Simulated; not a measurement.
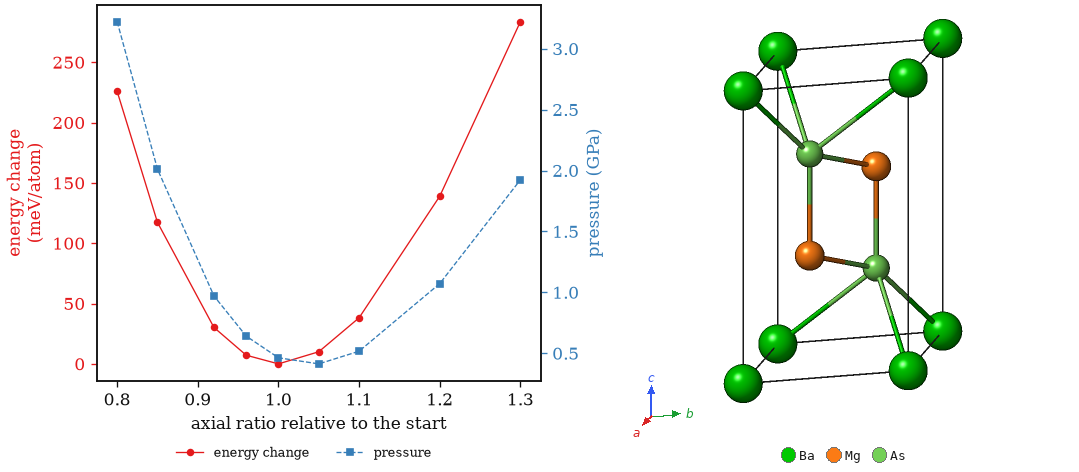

Plotted: energy change and pressure against relative axial ratio for BaMg₂As₂, space group P-3m1 (No. 164). The cell is drawn beside the plot.

Structure:
```xyz
5
Lattice="4.4930 0.0000 0.0000 -2.2465 3.8910 0.0000 0.0000 0.0000 7.7701" Properties=species:S:1:pos:R:3 pbc="T T T"
Ba    0.0000    0.0000    0.0000
Mg    2.2465    1.2970    2.9314
Mg    0.0000    2.5940    4.8387
As    2.2465    1.2970    5.6315
As    0.0000    2.5940    2.1386
```

Calculation: deformation of a crystal at fixed volume, lengths along the axis scaled against those across it, fractional coordinates fixed, by plane-wave density functional theory with PAW datasets, free energies less that of the undisturbed cell, pressure positive in compression; scalar-relativistic. Level: PBE, no spin polarisation.

- wave cutoff: 420 eV
- k mesh: 9×9×4
- occupations: Gaussian
- smearing width: 0.05 eV
- k shift: (0, 0, 0) (mesh steps)
- start: as given
- path: axial
- axis direction: (0, 0, 1) (Cartesian unit vector)

### Where does the curve of the energy change have its lowest point?

The lowest computed point is at relative axial ratio 1.00 (0 meV/atom).

### How does the pressure vary with relative axial ratio?

It goes from 3.222 GPa at relative axial ratio 0.80 to 1.924 GPa at 1.30, not monotonically, with a low of 0.413 GPa at 1.05.

Note: gap closes along the scan on a mesh chosen for the insulator; odd k mesh can miss points on the zone edge; reference crystal is not relaxed; the atomic fractions, and in a volume scan the shape, are frozen while scaling, which makes layered, chain and framework solids too stiff.

Time and hardware: 9 of the runs behind this (PBE single point; inputs of 5 atoms) took 6.6 to 7.5 s of wall time each (median 7 s), on one thread (processor not recorded). The program was a development build.
